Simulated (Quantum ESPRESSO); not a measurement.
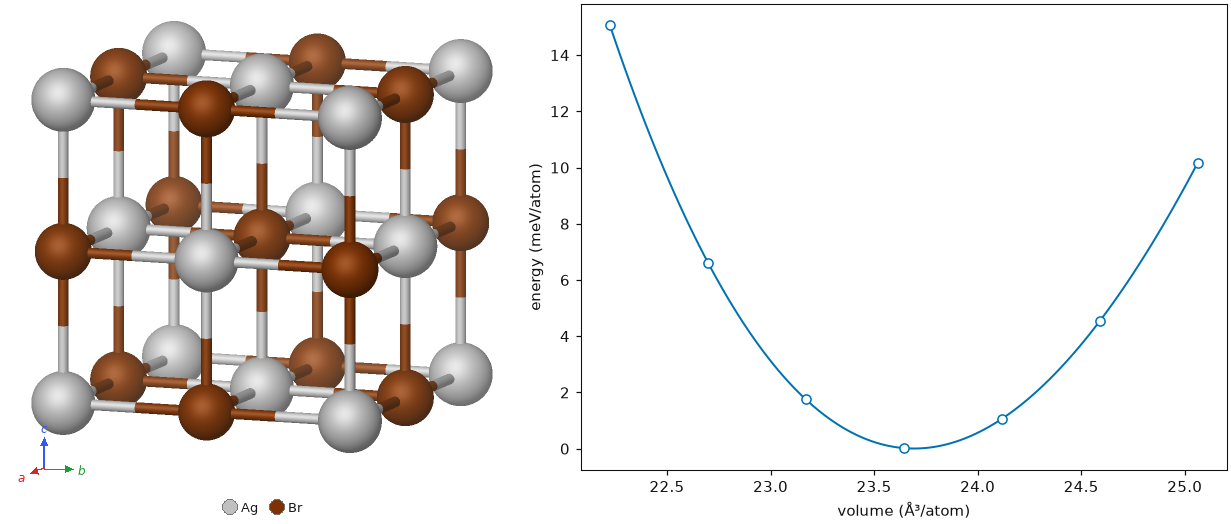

Plotted: energy against volume for AgBr, space group Fm-3m (No. 225). The conventional cell is drawn beside the plot.

Cell as given: a = 4.059 Å, b = 4.059 Å, c = 4.059 Å, α = 60.00°, β = 60.00°, γ = 60.00°; 2 atoms.

Method: plane-wave DFT, no spin polarisation; energies at scaled volumes of the given cell, shape and fractions fixed, counted from the fit's minimum, third-order Birch-Murnaghan fit (Quantum ESPRESSO 7.5). Level: PBE with D3(BJ).

- k mesh: 8×8×8
- occupations: Fermi–Dirac
- smearing width: 0.05 eV
- potentials: PseudoDojo 0.4.1 SR PBE standard
- wave cutoff: 1116 eV
- density cutoff: 4463 eV

This calculation gives: equilibrium volume 23.69 Å³/atom and bulk modulus 46.3 GPa.

Now Br is replaced by Cl on all its sites, which gives AgCl in the same structure. What happens?

The equilibrium volume falls from 23.69 to 21.07 Å³/atom (−11 %) and the bulk modulus rises from 46.3 to 49.3 GPa (+6.5 %).

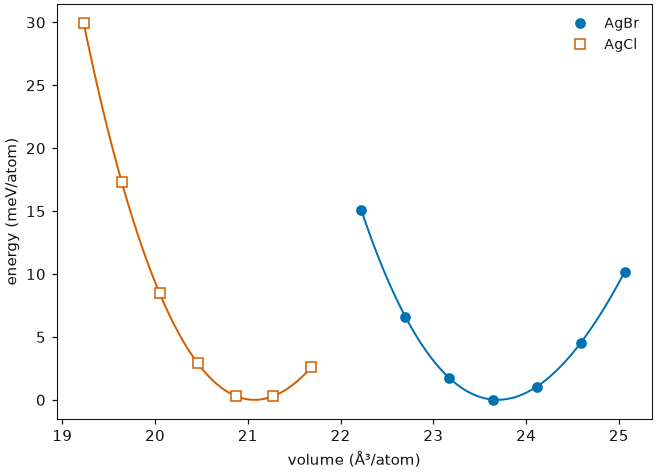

The two results together.

V0 and the bulk modulus come from third-order Birch–Murnaghan fits.

Time and hardware: of two timed runs behind this (PBE+D3(BJ) equation of state; inputs of 2 atoms), the shorter took 4.1 min of wall time and the longer 4.3 min, on one thread of Arm Neoverse V1. Launch command: `OMP_NUM_THREADS=1 pw.x -in pw.in > pw.out`. The hosts were shared, so the times are rough.
